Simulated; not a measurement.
**WSi$_{2}$: geometry relaxation (part 2 of 2)**

WSi$_{2}$ (slab, 6 atoms in the cell); DFT PBE, scalar-relativistic, plane waves, PAW, PAW set soft_1, no spin polarisation; cutoff 420 eV, 9×9×1 k-mesh, Gaussian smearing of 0.1 eV. The structure derives from an entry of the Crystallography Open Database. The input holds or restrains some coordinates.

Geometry of the input (Å; fractional positions):
```
3.2293  0.0000  0.0000
0.0000  3.2293  0.0000
0.0000  0.0000  20.5365
Si 0.0000  0.0000  0.3409
W  0.5000  0.5000  0.4042
Si 0.0000  0.0000  0.4676
Si 0.5000  0.5000  0.5324
W  0.0000  0.0000  0.5958
Si 0.5000  0.5000  0.6591
```

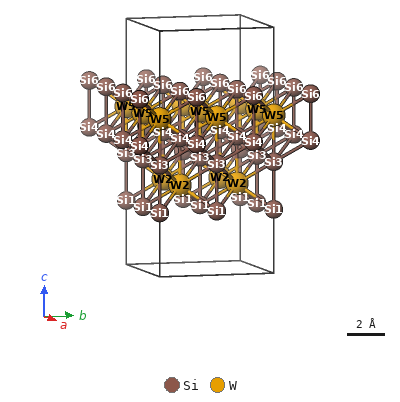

Figure 1. The geometry at step 2 of the log (ball-and-stick view of the 2 × 2 repeat of the cell, with the vacuum cut short, seen slightly off an axis; bonded neighbours outside the cell are drawn too; atoms are numbered from 1 in the order of the input).

**Output, continued**
```
SCF iter   1: F=—  HF=-23313.944326 eV  |F-HF|=—  |Δ(HF+E_count)|=         —  Δρ=3.26e-4  dr2=1.19e-3  ethr=4.89e-5  p=0.001 e·Å  D=1.23e-3 V/Å  ΔV_dip=-0.03 eV  dr2_dipole=5.54e-4  V_vac-E_F(+/−)=4.56/4.58 eV  ⟨swp⟩=2.3  Hψ=805  notcnv=0  defer=4
efield: sawtooth ramp at fractional position 0.9800 (handed on by an earlier solve), width 0.0400; the density the first Hamiltonian is built on has a dipole p = 0.001 e·Å; the dipole correction subtracts the counter field D = 1.23e-3 V/Å, which shifts the + side's vacuum level by -0.03 eV against the − side's; the planar-averaged density in the ramp window peaks in size at 1.6e-6 e/Å³
preconditioner: auto → LDOS  [metal: Δε(μ)=0.047 eV  Ē_g=6.558 eV  σ=0.100 eV  W_gap=0.25  n_scr=32 (ndim 8)  ℏωp=13.4 eV  f_vac=0.509  D(μ)=4.52/eV (n_scr^D=16)  β→1.0]
SCF iter   2: F=—  HF=-23313.944236 eV  |F-HF|=—  |Δ(HF+E_count)|=   9.01e-5  Δρ=1.77e-4  dr2=2.29e-4  ethr=2.70e-6  p=0.003 e·Å  D=2.17e-3 V/Å  ΔV_dip=-0.04 eV  dr2_dipole=3.10e-5  V_vac-E_F(+/−)=4.54/4.59 eV  ⟨swp⟩=2.2  Hψ=737  notcnv=0  defer=4
SCF iter   3: F=—  HF=-23313.944223 eV  |F-HF|=—  |Δ(HF+E_count)|=   1.27e-5  Δρ=9.74e-5  dr2=6.90e-5  ethr=5.20e-7  p=0.002 e·Å  D=2.03e-3 V/Å  ΔV_dip=-0.04 eV  dr2_dipole=7.31e-6  V_vac-E_F(+/−)=4.54/4.59 eV  ⟨swp⟩=2.4  Hψ=724  notcnv=0  defer=4
SCF iter   4: F=—  HF=-23313.944394 eV  |F-HF|=—  |Δ(HF+E_count)|=   1.70e-4  Δρ=9.58e-6  dr2=7.24e-7  ethr=1.57e-7  p=0.002 e·Å  D=2.10e-3 V/Å  ΔV_dip=-0.04 eV  dr2_dipole=1.77e-12  V_vac-E_F(+/−)=4.54/4.59 eV  ⟨swp⟩=2.3  Hψ=676  notcnv=0  defer=4
SCF iter   5: F=—  HF=-23313.944394 eV  |F-HF|=—  |Δ(HF+E_count)|=   1.68e-7  Δρ=4.36e-6  dr2=1.58e-7  ethr=2.27e-10  p=0.003 e·Å  D=2.13e-3 V/Å  ΔV_dip=-0.04 eV  dr2_dipole=3.88e-9  V_vac-E_F(+/−)=4.54/4.59 eV  ⟨swp⟩=12.0  Hψ=2371  notcnv=0
SCF iter   6: F=-23313.944394 eV  HF=-23313.944394 eV  |F-HF|=1.52e-9  |Δ(HF+E_count)|=   3.26e-8  Δρ=1.29e-6  dr2=1.28e-8  ethr=2.27e-10  p=0.003 e·Å  D=2.15e-3 V/Å  ΔV_dip=-0.04 eV  dr2_dipole=4.41e-10  V_vac-E_F(+/−)=4.54/4.59 eV  ⟨swp⟩=5.3  Hψ=1576  notcnv=0
SCF 4 converged in 6 iterations: F = -23313.944394 eV  dr2 = 1.28e-8
relax step   4: F+E_penalty+E_count = -23313.94439404 eV  Δ(F+E_penalty+E_count) = -2.954e-4 eV  max|allowed force component| = 4.294e-3 eV/Å  Δτ_max = 0.0090 Å  (6 SCF iters, accepted)
```

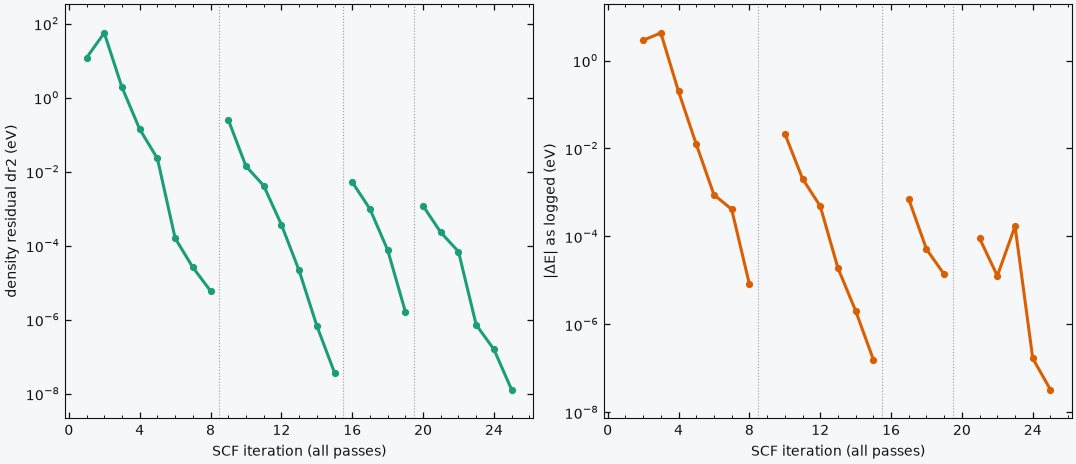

Figure 2. Convergence of the self-consistent field: density residual dr2 and size of the energy change against the SCF iteration. The dotted lines part the SCF passes of the relaxation: geometry steps, rejected trials and re-solves on a re-selected basis. The passes take 8, 7, 4 and 6 iterations.

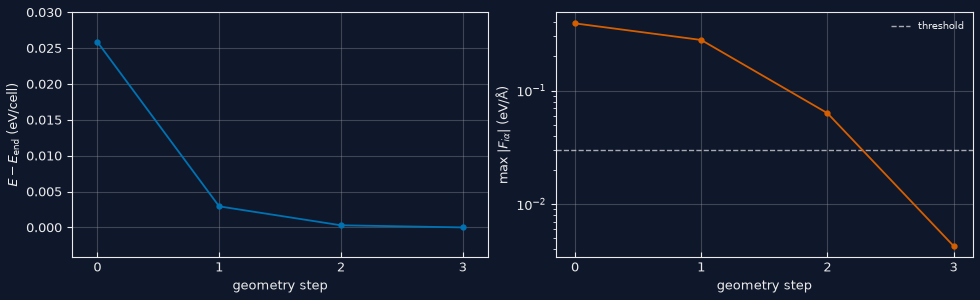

Figure 3. Progress of the restrained relaxation, step by step (the first geometry is step 0 here and step 1 in the log).

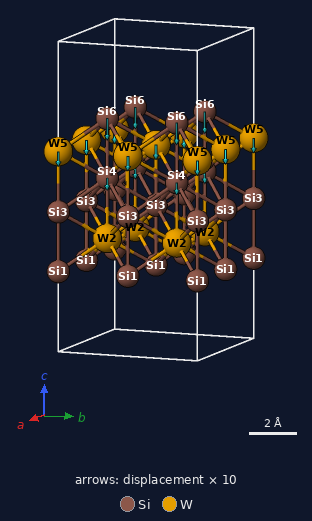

Figure 4. The starting structure with the displacements as teal arrows, magnified 10 times (ball-and-stick view of the 2 × 2 repeat of the cell, with the vacuum cut short, seen slightly off an axis). The atom that moves furthest is Si6 (0.099 Å). By element the largest moves are Si 0.099 Å, W 0.069 Å. The lattice vectors keep their values. Among the contacts that change: Si3–W5 2.632 → 2.563 Å, W2–Si4 2.632 → 2.574 Å, Si4–Si6 2.603 → 2.562 Å, Si3–Si4 2.643 → 2.614 Å. After 3 geometry steps the energy has fallen by 25.9 meV per cell of the calculation. Largest force component left free by the constraints: 0.39 eV/Å at the start, 0.0043 eV/Å at the end. (Atoms are counted from 1 in the order of the input.)

```
SCF converged after 6 iterations
Free energy (F): -23313.944394 eV
Harris-Foulkes:  -23313.944394 eV  (|F-HF|=1.52e-9)
Internal energy: -23313.921891 eV  (E = F + TS)
E sigma→0 (E₀):  -23313.933143 eV
Entropy (-TS):   -0.022503 eV (-3.751 meV/atom)
Fermi energy:    3.435554 eV
Dipole field:    D = 0.002120 V/Å  (p = 0.002509 e·Å, saw-weighted, corrected)
Work function:   Φ+ = 4.5412 eV   Φ− = 4.5847 eV
Levels:          The Fermi level and band energies are counted from a zero that moves with the ramp; work functions are not
--- Per-component energies (eV) ---
  E_band       = -725.424529
  E_kinetic    = 1014.175249
  E_local      = -25295.900752  (includes V_loc(G=0)·N_el)
  E_nonlocal   = 38.493171
  E_hartree    = 12252.257417
  E_xc         = -763.899226
  E_vxc        = -657.335801  (∫ρ·V_xc dr)
  E_paw        = -19200.571228  (= ΣΔE_a)
  E_vpaw       = -329.369697  (= ΣTr[D̂ρ^β])
  E_aug_tail   = 0.000431  (compensation charges beyond the density's cutoff)
  E_efield     = 0.000003  (sawtooth field / dipole correction)
  E_vefield    = 0.003380  (∫n·V_field dr)
  E_ewald      = 8641.523044
  E_smearing   = -0.022503  (= −TS)
  E_closure    = -0.000000  (closes the sum)
  Σ components = -23313.944394   (vs F -23313.944394, Δ=0.00e0)
--- Forces (eV/Å), atoms counted from 1 ---
  atom   1  Si     0.00000000     0.00000000     0.19406879
  atom   2  W     -0.00000000     0.00000000     0.03751169
  atom   3  Si    -0.00000000     0.00000000    -0.22881914
  atom   4  Si    -0.00000000     0.00000000    -0.00429395
  atom   5  W      0.00000000     0.00000000    -0.00129026
  atom   6  Si    -0.00000000     0.00000000     0.00282793
  max |Σ_I F_I| component: 5.06e-6 eV/Å
--- Band table (eV; the first three rows and the last of 15) ---
  k-point 0: bands = ["-70.2513", "-70.2382", "-34.5092", "-34.4954", "-34.4757", "-34.4757", "-34.4740", "-34.4740", "-9.7857", "-7.7644", "-5.9566", "-2.8932", "-1.6361", "0.0204", "0.3223", "1.2243", "1.2243", "1.5125", "2.8661", "2.8661", "3.9454", "4.2592", "4.3815", "4.4549", "4.4549", "4.8178", "6.1185", "6.1185"]
  k-point 1: bands = ["-70.2505", "-70.2374", "-34.5064", "-34.4998", "-34.4983", "-34.4929", "-34.4734", "-34.4717", "-9.5951", "-7.5509", "-5.8237", "-2.8757", "-1.4894", "-0.3327", "0.3041", "0.8818", "1.3147", "1.3940", "2.5487", "2.9053", "3.3107", "3.5089", "3.9528", "4.6053", "4.7095", "5.5383", "5.6523", "7.0861"]
  k-point 2: bands = ["-70.2484", "-70.2353", "-34.5604", "-34.5597", "-34.4990", "-34.4866", "-34.4676", "-34.4659", "-9.0387", "-6.9389", "-5.4454", "-3.0516", "-1.4450", "-1.0825", "-0.0770", "0.6108", "1.2904", "1.4648", "1.9828", "2.2795", "2.5459", "3.2450", "3.9111", "4.1490", "5.0198", "5.3728", "6.5563", "7.1576"]
  k-point 14: bands = ["-70.2379", "-70.2247", "-34.6461", "-34.6455", "-34.6446", "-34.6440", "-34.4647", "-34.4544", "-5.7852", "-5.5746", "-3.5268", "-2.9289", "-2.1111", "-1.1642", "-0.4617", "-0.3302", "-0.3040", "-0.0092", "1.0255", "1.4867", "1.7994", "1.8298", "4.4090", "4.5242", "6.2559", "6.4838", "6.5118", "6.9116"]
--- Relaxed structure (4 steps of the walk, 4 accepted, 0 SCFs on fresh bases) ---
  F+E_penalty+E_count = -23313.94439404 eV   max|allowed force component| = 4.294e-3 eV/Å
  atoms:
    - { symbol: Si, position: [0.0, 0.0, 0.3408561326] }
    - { symbol: W, position: [0.5, 0.5, 0.4042288114] }
    - { symbol: Si, position: [0.0, 0.0, 0.4676014901000001] }
    - { symbol: Si, position: [0.5, 0.5, 0.529579661452508] }
    - { symbol: W, position: [3.354715540623917e-35, 0.0, 0.592419694415931] }
    - { symbol: Si, position: [0.5, 0.5, 0.6543121199185871] }
```

**Trajectory as extended XYZ (Å, eV, eV/Å), 4 frames, from step=1 to step=4**
```
6
Lattice="3.2293 0.0000 0.0000 0.0000 3.2293 0.0000 0.0000 0.0000 20.5365" Properties=species:S:1:pos:R:3:forces:R:3 step=1 energy=-23313.91853
Si    0.0000    0.0000    7.0000    0.0000   0.0000   0.1752
W     1.6146    1.6146    8.3015    0.0000   0.0000   0.3910
Si    0.0000    0.0000    9.6029    0.0000   0.0000   0.0925
Si    1.6146    1.6146   10.9336    0.0000   0.0000  -0.0925
W     0.0000    0.0000   12.2351    0.0000   0.0000  -0.3911
Si    1.6146    1.6146   13.5365    0.0000   0.0000  -0.1752
6
Lattice="3.2293 0.0000 0.0000 0.0000 3.2293 0.0000 0.0000 0.0000 20.5365" Properties=species:S:1:pos:R:3:forces:R:3 step=2 energy=-23313.94146
Si    0.0000    0.0000    7.0000    0.0000   0.0000   0.2052
W     1.6146    1.6146    8.3015    0.0000   0.0000  -0.0153
Si    0.0000    0.0000    9.6029    0.0000   0.0000  -0.2882
Si    1.6146    1.6146   10.8810    0.0000   0.0000  -0.1207
W     0.0000    0.0000   12.1487    0.0000   0.0000   0.2794
Si    1.6146    1.6146   13.4443    0.0000   0.0000  -0.0604
6
Lattice="3.2293 0.0000 0.0000 0.0000 3.2293 0.0000 0.0000 0.0000 20.5365" Properties=species:S:1:pos:R:3:forces:R:3 step=3 energy=-23313.94410
Si    0.0000    0.0000    7.0000    0.0000   0.0000   0.1971
W     1.6146    1.6146    8.3015    0.0000   0.0000   0.0388
Si    0.0000    0.0000    9.6029    0.0000   0.0000  -0.2275
Si    1.6146    1.6146   10.8801    0.0000   0.0000  -0.0344
W     0.0000    0.0000   12.1644    0.0000   0.0000   0.0634
Si    1.6146    1.6146   13.4463    0.0000   0.0000  -0.0373
6
Lattice="3.2293 0.0000 0.0000 0.0000 3.2293 0.0000 0.0000 0.0000 20.5365" Properties=species:S:1:pos:R:3:forces:R:3 step=4 energy=-23313.94439
Si    0.0000    0.0000    7.0000    0.0000   0.0000   0.1941
W     1.6146    1.6146    8.3015    0.0000   0.0000   0.0375
Si    0.0000    0.0000    9.6029    0.0000   0.0000  -0.2288
Si    1.6146    1.6146   10.8757    0.0000   0.0000  -0.0043
W     0.0000    0.0000   12.1662    0.0000   0.0000  -0.0013
Si    1.6146    1.6146   13.4373    0.0000   0.0000   0.0028
```

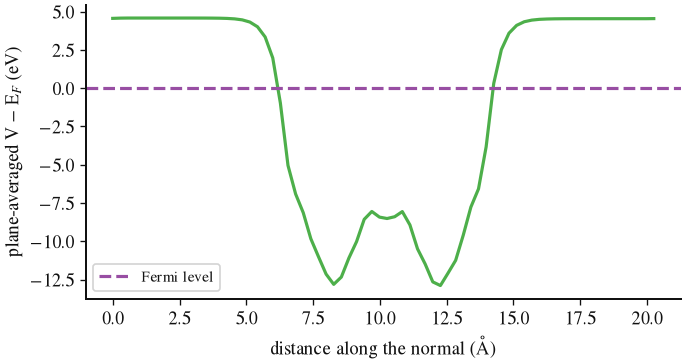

Figure 5. Plane average of the electrostatic potential energy of an electron across the cell, from the Fermi level. The vacuum level lies 4.54 eV above the Fermi level on the upper side and 4.58 eV on the lower.

Run time: a run of the PBE relaxation behind this (6 atoms in its input) needed 37 s on one thread of Arm Neoverse V1, with a peak memory of 0.4 GiB. The command was `dft run input.yaml --threads 1 --pin off --max-ram 3072MiB --backend cpu --events-out ev --progress --plain --runs-dir out`. The host was shared, and the program was a development build.
